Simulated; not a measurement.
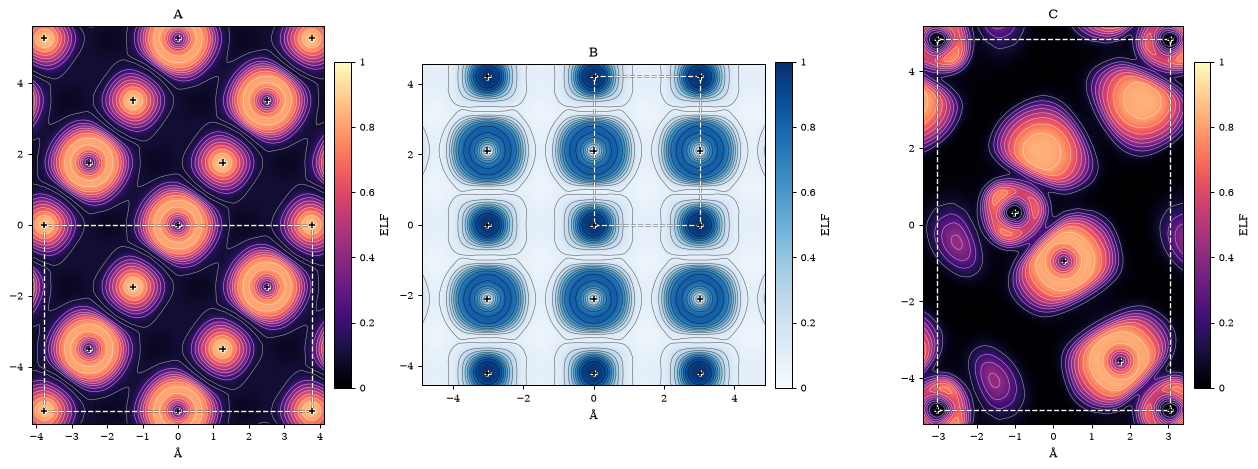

The ELF of 3 systems, each on a plane through atoms (crosses mark nuclei in the plane).

Level of theory: Kohn-Sham DFT of a periodic cell, PBE, built-in PAW.

System 1: FeO, the (110) plane of the conventional cell. Space group R-3m; spin-polarised.

```yaml
crystal:
  lattice:
    - [3.03536, 0.00000, 0.00000]
    - [-1.51768, 2.62870, 0.00000]
    - [0.00000, 0.00000, 7.54738]
  atoms:
    - { symbol: Fe, position: [0.00000, 0.00000, 0.00000] }
    - { symbol: Fe, position: [0.66667, 0.33333, 0.33333] }
    - { symbol: Fe, position: [0.33333, 0.66667, 0.66667] }
    - { symbol: O, position: [0.33333, 0.66667, 0.16667] }
    - { symbol: O, position: [0.00000, 0.00000, 0.50000] }
    - { symbol: O, position: [0.66667, 0.33333, 0.83333] }
```

System 2: TiO₂, the (110) plane of the conventional cell. Space group P3₁21; a cell that goes back to a database of computed crystals (as listed there, or changed since), not necessarily the ambient phase.

System 3: CoO, the (100) plane of the conventional cell. Space group I4/mmm; spin-polarised.

```xyz
4
Lattice="3.0160 0.0000 0.0000 0.0000 3.0160 0.0000 0.0000 0.0000 4.2145" Properties=species:S:1:pos:R:3 pbc="T T T"
Co    0.0000    0.0000    0.0000
Co    1.5080    1.5080    2.1073
O     0.0000    0.0000    2.1073
O     1.5080    1.5080    0.0000
```

Match each panel to its system.

Panel A is system 1, FeO: the plane holds Fe and O. Fe–O (2.16 Å): the ELF peaks at about 0.80 in the valence shell of O, 0.6 Å from its nucleus, and is about 0.15 at the midpoint: no localised pair shows between them. Panel B is system 3, CoO: the plane holds Co and O. Co–O (2.11 Å): the ELF peaks at about 0.80 in the valence shell of O, 0.6 Å from its nucleus, and is about 0.15 at the midpoint: no shared electron pair shows on this line. Panel C is system 2, TiO₂: the plane holds Ti and O. Ti–O (1.82 Å): the ELF peaks at about 0.80 in the valence shell of O, 0.6 Å from its nucleus, and is about 0.25 at the midpoint (no localised pair shows between them).

Time and hardware: 3 timed runs behind this (PBE single point; inputs of 2 to 9 atoms) took 3.3 to 7.8 s of wall time each, on 2 to 4 threads of Arm Neoverse V1. Launch command of the longest: `dft run input.yaml --threads 2 --pin off --max-ram 5632MiB --backend cpu --events-out ev --progress --plain --runs-dir out`. The hosts were shared with other jobs. The program was a development build.
